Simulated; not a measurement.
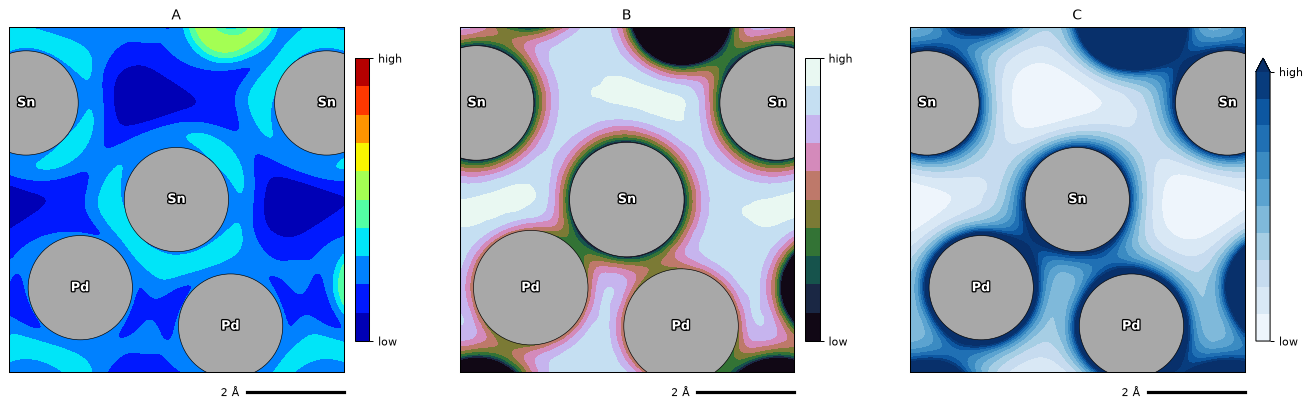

SnPd: 3 fields on the (010) plane of the conventional cell, with unlabelled colour scales. Grey discs cover the atomic cores.

Space group Pnma; computed pressure about −3 GPa in this cell.

Theory: DFT r2SCAN, scalar-relativistic, plane waves, PAW.

**Match the panels to the quantities (electron localisation function, electrostatic potential energy of an electron and valence pseudo-density).**

Panel A: electron localisation function. Panel B: electrostatic potential energy of an electron (low next to the atoms, rising into the space between them). Panel C: valence pseudo-density. From the grid: Sn–Pd (2.70 Å): ρ is about 0.35 e/Å³ halfway; the ELF is about 0.30 at the midpoint; no shared electron pair shows on this line. Sn–Pd (2.85 Å): the density is about 0.28 e/Å³ at the midpoint; the ELF is about 0.35 at the midpoint; no shared electron pair shows on this line.

Cost: the r2SCAN single point behind this (8 atoms in its input) took 5.3 min on 2 threads of Arm Neoverse V1, with a peak memory of 2.3 GiB. The host was shared, so the time is rough. The program was a development build.
